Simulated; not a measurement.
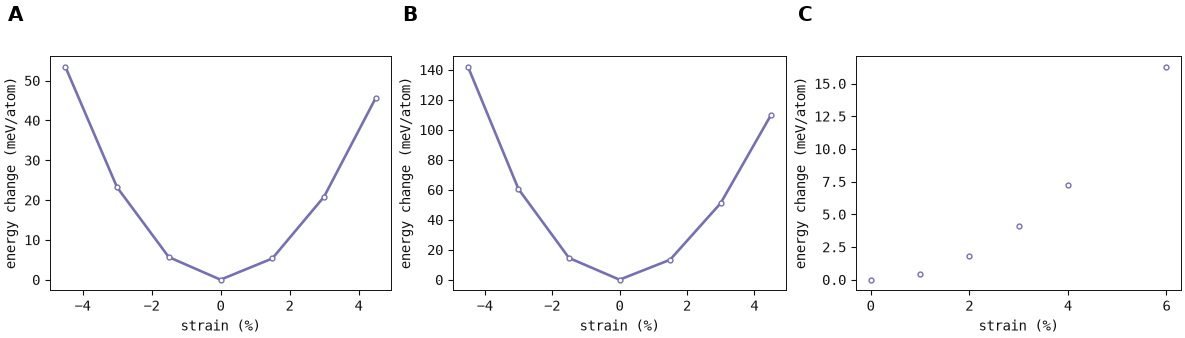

Each panel shows the energy change against strain for one of these solids: AlN, P6_3mc (No. 186), 10.4 Å³/atom, strain kind isotropic; BN, Fmm2 (No. 42), 9.4 Å³/atom, strain kind uniaxial a; MgO, Fm-3m (No. 225), 9.3 Å³/atom, strain kind shear ca.

Method: energy, stress and cell of a relaxed crystal along a series of strains, atoms and what the cell freedom names relaxed within the symmetry; stress is positive in compression; plane waves with PAW datasets, Γ-centred k mesh; energies extrapolated to zero smearing. Level: r2SCAN, no spin polarisation.

Which panel belongs to which solid?

A is BN (energy change from 0.00 meV/atom to 53.49 meV/atom); B is AlN (energy change from 0 meV/atom to 142 meV/atom); C is MgO (energy change from 0.00 meV/atom to 16.29 meV/atom).

Cost: 20 timed runs behind this (inputs of 4 to 8 atoms) took 6 s to 1.8 min of wall time each (median 12 s), on one thread of various Arm Neoverse and Intel Xeon processors. The hosts were shared with other jobs. The program was a development build.
